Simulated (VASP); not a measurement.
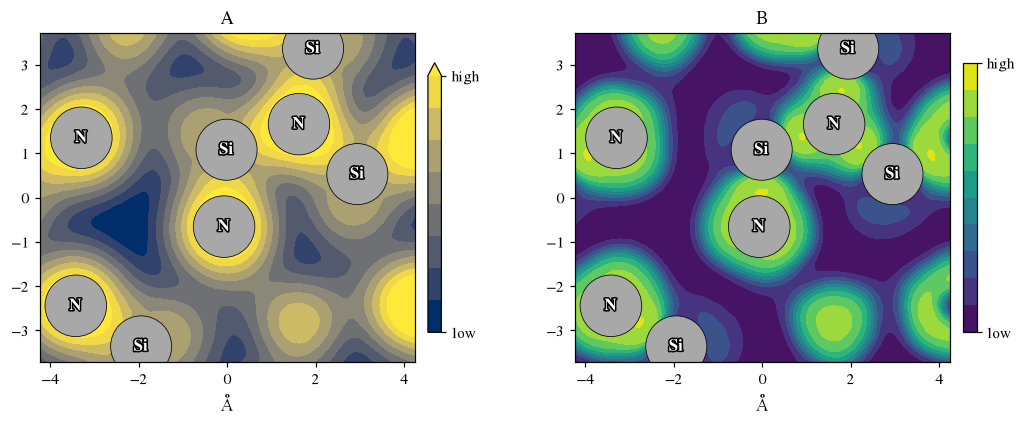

Si$_{3}$N$_{4}$: 2 fields on the (001) plane of the conventional cell, with unlabelled colour scales. Grey discs cover the atomic cores.

Space group P31c; computed pressure about 4 GPa in this cell.

Theory: VASP, Kohn-Sham DFT of a periodic cell, PBE, VASP PAW PBE potentials, recommended.

The panels show electron localisation function and valence pseudo-density in some order. Assign them.

Panel A: valence pseudo-density. Panel B: electron localisation function. From the grid: Si–N (1.74 Å): ρ at the midpoint is about 1.1 e/Å³; the ELF peaks at about 0.90 between the atoms: a shared but strongly polarised pair.

Run time: the PBE single point behind this (28 atoms in its input) took 8.4 min (wall time) on one MPI rank of Intel Xeon 6975P-C (Granite Rapids). The host was shared with other jobs, which can slow a run.
